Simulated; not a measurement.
## Run report: Ru12HN, geometry relaxation (part 3 of 3)

Continued. System: Ru12HN (slab, 14 atoms in the cell). Method: DFT PBE+D3(BJ), scalar-relativistic, plane waves, PAW, no spin polarisation; cutoff 420 eV, 6×6×1 k-mesh, Gaussian smearing of 0.1 eV. The structure derives from an entry of the Crystallography Open Database. The input holds or restrains some coordinates.

Geometry of the input (Å; fractional positions):
```
5.3952  0.0000  0.0000
-2.6976  4.6724  0.0000
0.0000  0.0000  24.2658
Ru 0.1667  0.3333  0.3503
Ru 0.1667  0.8333  0.3503
Ru 0.6667  0.3333  0.3503
Ru 0.6667  0.8333  0.3503
Ru 0.3333  0.1667  0.4356
Ru 0.3333  0.6667  0.4356
Ru 0.8333  0.1667  0.4356
Ru 0.8333  0.6667  0.4356
Ru 0.1667  0.3333  0.5210
Ru 0.1667  0.8333  0.5210
Ru 0.6667  0.3333  0.5210
Ru 0.6667  0.8333  0.5210
N  0.1667  0.3333  0.6108
H  0.1551  0.3632  0.6520
```

Trajectory as extended XYZ, continued:
```
14
Lattice="5.3952 0.0000 0.0000 -2.6976 4.6724 0.0000 0.0000 0.0000 24.2658" Properties=species:S:1:pos:R:3:forces:R:3 step=6 energy=-70940.73677
Ru    0.0000    1.5575    8.5000   -0.0016  -0.0378   0.3943
Ru   -1.3488    3.8936    8.5000   -0.1396  -0.0647  -0.0326
Ru    2.6976    1.5575    8.5000    0.0408   0.1919   0.1335
Ru    1.3488    3.8936    8.5000    0.1620  -0.0193   0.0595
Ru    1.3571    0.7778   10.5811   -0.0359   0.0432  -0.0526
Ru    0.0012    3.1314   10.6115   -0.0254  -0.0882   0.1001
Ru    4.0428    0.7803   10.5828    0.0472   0.0715  -0.1391
Ru    2.6937    3.1212   10.5629    0.0432  -0.0013  -0.0452
Ru    0.0038    1.5892   12.7077    0.0465   0.0706   0.0674
Ru   -1.3585    3.9063   12.6584   -0.0033   0.0303  -0.0883
Ru    2.6986    1.5652   12.6491    0.0276  -0.0278  -0.0745
Ru    1.3522    3.9129   12.6645    0.0160   0.1039  -0.0590
N    -0.1669    1.3553   14.4893   -0.1743  -0.1631   0.3589
H    -0.1669    1.6902   15.4731   -0.0032  -0.1089  -0.6221
14
Lattice="5.3952 0.0000 0.0000 -2.6976 4.6724 0.0000 0.0000 0.0000 24.2658" Properties=species:S:1:pos:R:3:forces:R:3 step=7 energy=-70940.83413
Ru    0.0000    1.5575    8.5000    0.0063  -0.0102   0.3115
Ru   -1.3488    3.8936    8.5000   -0.0910  -0.0373  -0.1163
Ru    2.6976    1.5575    8.5000    0.0651   0.1646   0.0769
Ru    1.3488    3.8936    8.5000    0.1538   0.0227   0.0395
Ru    1.3600    0.7828   10.5760   -0.0187   0.0683  -0.0393
Ru    0.0029    3.1363   10.6164   -0.0158  -0.0061  -0.0837
Ru    4.0459    0.7877   10.5692    0.0986   0.1215   0.0177
Ru    2.6966    3.1266   10.5597    0.0190  -0.0190   0.0332
Ru    0.0117    1.5993   12.6953    0.0156  -0.1021  -0.0038
Ru   -1.3575    3.9153   12.6519   -0.0295   0.0284  -0.0242
Ru    2.7048    1.5711   12.6383    0.0483  -0.0283   0.0536
Ru    1.3573    3.9299   12.6579    0.0699   0.2018   0.1436
N    -0.2975    1.2157   14.4521   -0.2471  -0.1844   0.3084
H    -0.2245    1.6007   15.4211   -0.0758  -0.2203  -0.7167
14
Lattice="5.3952 0.0000 0.0000 -2.6976 4.6724 0.0000 0.0000 0.0000 24.2658" Properties=species:S:1:pos:R:3:forces:R:3 step=8 energy=-70940.98443
Ru    0.0000    1.5575    8.5000    0.0349   0.0317   0.2879
Ru   -1.3488    3.8936    8.5000   -0.0743   0.0002  -0.1558
Ru    2.6976    1.5575    8.5000    0.0795   0.1451   0.0810
Ru    1.3488    3.8936    8.5000    0.1547   0.0674   0.0743
Ru    1.3653    0.7885   10.5734   -0.0039   0.0788  -0.0232
Ru    0.0069    3.1449   10.6164    0.0031   0.0101  -0.1910
Ru    4.0512    0.7967   10.5667    0.0713   0.0853   0.1031
Ru    2.6982    3.1304   10.5645   -0.0238  -0.0472   0.0854
Ru    0.0152    1.5951   12.6786    0.0448  -0.1527  -0.0745
Ru   -1.3552    3.9188   12.6499   -0.0265   0.0505   0.0070
Ru    2.7091    1.5742   12.6420    0.1032  -0.0290   0.1038
Ru    1.3616    3.9448   12.6673    0.1394   0.3146   0.2442
N    -0.4237    1.0775   14.3987   -0.3296  -0.1950   0.1013
H    -0.2902    1.5187   15.3392   -0.1737  -0.3598  -0.6423
14
Lattice="5.3952 0.0000 0.0000 -2.6976 4.6724 0.0000 0.0000 0.0000 24.2658" Properties=species:S:1:pos:R:3:forces:R:3 step=9 energy=-70941.20454
Ru    0.0000    1.5575    8.5000    0.0598   0.0643   0.2897
Ru   -1.3488    3.8936    8.5000   -0.0775   0.0349  -0.2014
Ru    2.6976    1.5575    8.5000    0.0878   0.1333   0.0991
Ru    1.3488    3.8936    8.5000    0.1561   0.1014   0.1227
Ru    1.3726    0.7935   10.5719   -0.0068   0.0845  -0.0142
Ru    0.0127    3.1528   10.6116    0.0031  -0.0059  -0.2569
Ru    4.0557    0.8024   10.5685    0.0444   0.0377   0.0632
Ru    2.6992    3.1320   10.5731   -0.0491  -0.0621   0.0998
Ru    0.0207    1.5880   12.6571    0.1406  -0.0953  -0.0681
Ru   -1.3479    3.9228   12.6485   -0.0214   0.0566   0.0142
Ru    2.7181    1.5776   12.6506    0.1836  -0.0434   0.1852
Ru    1.3699    3.9605   12.6799    0.2203   0.4058   0.3830
N    -0.5581    0.9566   14.3264   -0.4826  -0.2681  -0.2250
H    -0.3815    1.3949   15.2580   -0.2593  -0.4435  -0.4912
14
Lattice="5.3952 0.0000 0.0000 -2.6976 4.6724 0.0000 0.0000 0.0000 24.2658" Properties=species:S:1:pos:R:3:forces:R:3 step=10 energy=-70941.49779
Ru    0.0000    1.5575    8.5000    0.0817   0.0850   0.2959
Ru   -1.3488    3.8936    8.5000   -0.0794   0.0606  -0.2483
Ru    2.6976    1.5575    8.5000    0.0961   0.1258   0.1090
Ru    1.3488    3.8936    8.5000    0.1492   0.1160   0.1652
Ru    1.3811    0.7979   10.5716   -0.0179   0.0810  -0.0106
Ru    0.0188    3.1582   10.6042   -0.0014  -0.0362  -0.3075
Ru    4.0601    0.8043   10.5693    0.0297   0.0028   0.0160
Ru    2.7006    3.1311   10.5825   -0.0545  -0.0612   0.0968
Ru    0.0330    1.5860   12.6391    0.2586   0.0283  -0.0320
Ru   -1.3368    3.9278   12.6467    0.0170   0.0419   0.0074
Ru    2.7355    1.5796   12.6635    0.2799  -0.0711   0.3079
Ru    1.3836    3.9750   12.6932    0.2681   0.4065   0.4939
N    -0.6922    0.8722   14.2465   -0.6983  -0.2723  -0.3629
H    -0.4894    1.2429   15.2014   -0.3300  -0.5067  -0.5309
14
Lattice="5.3952 0.0000 0.0000 -2.6976 4.6724 0.0000 0.0000 0.0000 24.2658" Properties=species:S:1:pos:R:3:forces:R:3 step=11 energy=-70941.85257
Ru    0.0000    1.5575    8.5000    0.1261   0.1199   0.3249
Ru   -1.3488    3.8936    8.5000   -0.0716   0.1043  -0.2417
Ru    2.6976    1.5575    8.5000    0.1113   0.1156   0.1511
Ru    1.3488    3.8936    8.5000    0.1389   0.1320   0.2230
Ru    1.3940    0.8077   10.5719    0.0106   0.0172  -0.0612
Ru    0.0297    3.1671   10.5887    0.0278  -0.0603  -0.2422
Ru    4.0698    0.8082   10.5746    0.0156  -0.0508  -0.0196
Ru    2.7012    3.1291   10.6009   -0.0014  -0.0015   0.0544
Ru    0.0710    1.5979   12.6191    0.2618   0.2095   0.2408
Ru   -1.3139    3.9397   12.6453    0.1892   0.0263  -0.0062
Ru    2.7758    1.5847   12.6972    0.2511  -0.0534   0.3533
Ru    1.4191    4.0143   12.7355    0.0134  -0.3535  -0.0382
N    -0.8503    0.8036   14.1510   -0.5647   0.4468  -0.0535
H    -0.5702    1.1236   15.1095   -0.5087  -0.6518  -0.6843
14
Lattice="5.3952 0.0000 0.0000 -2.6976 4.6724 0.0000 0.0000 0.0000 24.2658" Properties=species:S:1:pos:R:3:forces:R:3 step=12 energy=-70942.16865
Ru    0.0000    1.5575    8.5000    0.1767   0.1222   0.3427
Ru   -1.3488    3.8936    8.5000   -0.0143   0.0784  -0.2889
Ru    2.6976    1.5575    8.5000    0.1551   0.0843   0.1924
Ru    1.3488    3.8936    8.5000    0.1462   0.0949   0.2378
Ru    1.4074    0.8090   10.5734   -0.0474   0.0033  -0.1318
Ru    0.0402    3.1585   10.5651    0.1061  -0.1337  -0.0526
Ru    4.0813    0.8014   10.5853    0.0283  -0.0316  -0.1528
Ru    2.7104    3.1210   10.6133    0.0402   0.0429  -0.0845
Ru    0.1113    1.6076   12.6232    0.3399   0.4130   0.3483
Ru   -1.2784    3.9417   12.6395    0.1398  -0.0519   0.0023
Ru    2.8161    1.5793   12.7326   -0.0043  -0.0214   0.2348
Ru    1.4448    3.9982   12.7384   -0.2253  -0.6816  -0.2137
N    -1.0232    0.8397   14.0681   -0.2229   0.4252   0.4000
H    -0.6948    0.9982   15.0526   -0.6187  -0.3434  -0.8339
14
Lattice="5.3952 0.0000 0.0000 -2.6976 4.6724 0.0000 0.0000 0.0000 24.2658" Properties=species:S:1:pos:R:3:forces:R:3 step=14 energy=-70942.53147
Ru    0.0000    1.5575    8.5000   -0.0166  -0.0439   0.0978
Ru   -1.3488    3.8936    8.5000    0.0567   0.0026  -0.4830
Ru    2.6976    1.5575    8.5000    0.1895   0.0166   0.1709
Ru    1.3488    3.8936    8.5000    0.1352   0.1157   0.1894
Ru    1.3709    0.8029   10.5662   -0.0021   0.1686   0.3446
Ru    0.0378    3.1097   10.5673    0.1283  -0.0608   0.3142
Ru    4.0744    0.7892   10.5618   -0.0316  -0.0005  -0.1890
Ru    2.7026    3.1096   10.5893   -0.1282  -0.0648   0.0579
Ru    0.1971    1.6590   12.7165   -0.5547  -0.2932  -0.0642
Ru   -1.3097    3.9072   12.6075    0.0163  -0.0050   0.0760
Ru    2.7024    1.5886   12.7359   -0.1592   0.3172  -0.3753
Ru    1.3842    3.8595   12.7213    0.2105  -0.0462  -0.1513
N    -1.2474    0.8374   13.9026    0.4597  -0.0109   0.1288
H    -1.0486    0.9001   14.9075   -0.3029  -0.0949  -0.1134
14
Lattice="5.3952 0.0000 0.0000 -2.6976 4.6724 0.0000 0.0000 0.0000 24.2658" Properties=species:S:1:pos:R:3:forces:R:3 step=15 energy=-70942.61301
Ru    0.0000    1.5575    8.5000   -0.0708  -0.0507   0.1432
Ru   -1.3488    3.8936    8.5000    0.0258   0.0079  -0.4002
Ru    2.6976    1.5575    8.5000    0.1447  -0.0379   0.1596
Ru    1.3488    3.8936    8.5000    0.0467   0.1347   0.1674
Ru    1.3573    0.8104   10.5819   -0.0031  -0.0766   0.1201
Ru    0.0329    3.1032   10.5825   -0.0648   0.0483   0.0976
Ru    4.0573    0.7841   10.5501   -0.0376  -0.0238  -0.2138
Ru    2.6812    3.1033   10.5861    0.0228   0.0223   0.0342
Ru    0.1214    1.6258   12.7117   -0.2564  -0.1636   0.0693
Ru   -1.3436    3.8935   12.6137    0.1004   0.0748  -0.0780
Ru    2.6383    1.6047   12.7177    0.0056   0.0495  -0.0081
Ru    1.3611    3.8134   12.7140    0.0621   0.0636   0.0393
N    -1.3160    0.8001   13.8847    0.1688  -0.0158   0.0896
H    -1.2313    0.8187   14.9083   -0.1438  -0.0323  -0.2204
14
Lattice="5.3952 0.0000 0.0000 -2.6976 4.6724 0.0000 0.0000 0.0000 24.2658" Properties=species:S:1:pos:R:3:forces:R:3 step=16 energy=-70942.62872
Ru    0.0000    1.5575    8.5000   -0.1004  -0.0568   0.1312
Ru   -1.3488    3.8936    8.5000   -0.0084  -0.0022  -0.4280
Ru    2.6976    1.5575    8.5000    0.0853  -0.0546   0.1145
Ru    1.3488    3.8936    8.5000   -0.0051   0.1054   0.1229
Ru    1.3478    0.8030   10.5921   -0.0036   0.0308  -0.0458
Ru    0.0195    3.1027   10.5920    0.0267  -0.0159  -0.0509
Ru    4.0440    0.7785   10.5250    0.0140   0.0000   0.0628
Ru    2.6742    3.1013   10.5900   -0.0127  -0.0004  -0.0069
Ru    0.0809    1.6051   12.7112    0.0043   0.0075   0.0109
Ru   -1.3506    3.8943   12.6123   -0.0109  -0.0162   0.0671
Ru    2.6099    1.6063   12.7141    0.0168  -0.0010  -0.0012
Ru    1.3465    3.7963   12.7120    0.0033   0.0068   0.0073
N    -1.3507    0.7787   13.8721   -0.0044  -0.0070   0.0167
H    -1.3462    0.7764   14.8938   -0.0052   0.0033  -0.0001
14
Lattice="5.3952 0.0000 0.0000 -2.6976 4.6724 0.0000 0.0000 0.0000 24.2658" Properties=species:S:1:pos:R:3:forces:R:3 step=17 energy=-70942.62923
Ru    0.0000    1.5575    8.5000   -0.0937  -0.0545   0.1416
Ru   -1.3488    3.8936    8.5000    0.0007   0.0013  -0.4130
Ru    2.6976    1.5575    8.5000    0.0967  -0.0547   0.1402
Ru    1.3488    3.8936    8.5000    0.0012   0.1107   0.1410
Ru    1.3492    0.8046   10.5905   -0.0024  -0.0051   0.0011
Ru    0.0224    3.1023   10.5903   -0.0023  -0.0002   0.0012
Ru    4.0467    0.7789   10.5306   -0.0026  -0.0010   0.0013
Ru    2.6757    3.1022   10.5902   -0.0007  -0.0001   0.0053
Ru    0.0829    1.6053   12.7139    0.0092   0.0049   0.0010
Ru   -1.3488    3.8934   12.6162    0.0023   0.0051  -0.0093
Ru    2.6142    1.6059   12.7149   -0.0063   0.0005  -0.0039
Ru    1.3490    3.7977   12.7142   -0.0026  -0.0096  -0.0021
N    -1.3489    0.7785   13.8767    0.0040   0.0019  -0.0057
H    -1.3463    0.7780   14.8983   -0.0036   0.0007   0.0014
```

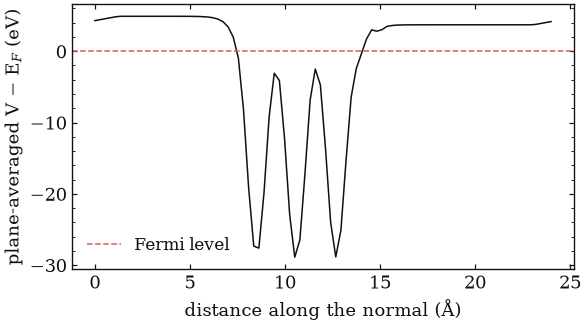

Fig. 1: Plane average of the electrostatic potential energy of an electron across the cell, from the Fermi level. The vacuum level lies 3.71 eV above the Fermi level on the upper side and 4.90 eV on the lower.

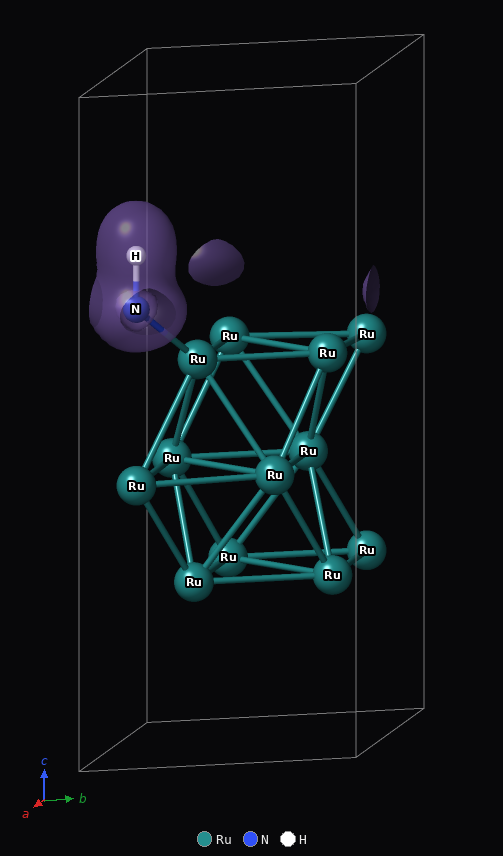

Fig. 2: Isosurface of the electron localisation function at 0.6 (purple), seen slightly off an axis. Only the valence region is drawn (cores and ρ < 0.01 e/Å³ removed). Sticks mark near contacts. Ru–N (2.02 Å): the ELF is about 0.25 at the midpoint; a polar contact without a shared pair, in a metal. The fields are those of the smooth PAW valence density.

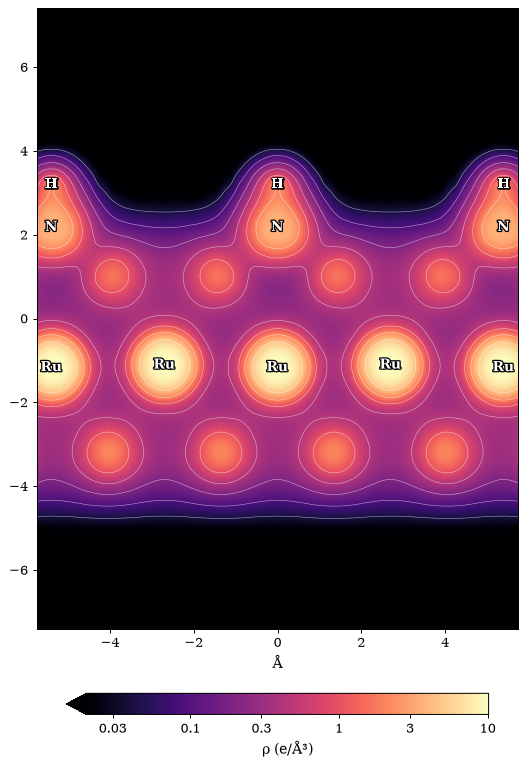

Fig. 3: Valence electron density on the (100) plane of the calculation cell, a cut from vacuum to vacuum. The section cuts through Ru, N and H sites. N–H (1.02 Å): ρ at the midpoint is about 2.8 e/Å³. Ru–Ru (2.70 Å): the density is about 0.39 e/Å³ at the midpoint. The density dies away to nearly zero in the vacuum.

Key numbers:

- outcome: converged under the restraints of the input
- electrons treated: 198
- free energy: −70942.6292 eV
- work function, top face: 3.71 eV
- work function, bottom face: 4.90 eV
- Fermi energy: 3.425 eV
- gap on the k-point mesh: none (metallic)
- final volume: 611.70 Å³
- work function (upper face): 3.71 eV
- largest force (length of the vector) at the end, held atoms and coordinates included: 0.413 eV/Å
- hardware: 8 threads of Arm Neoverse V1, 24 GiB of memory available, shared host
- wall time: 8.2 min (CPU time 65 min)
- peak memory: 3.3 GiB

Remarks:

Warnings of the run: the exchange-correlation potential is rough where the density is thin.
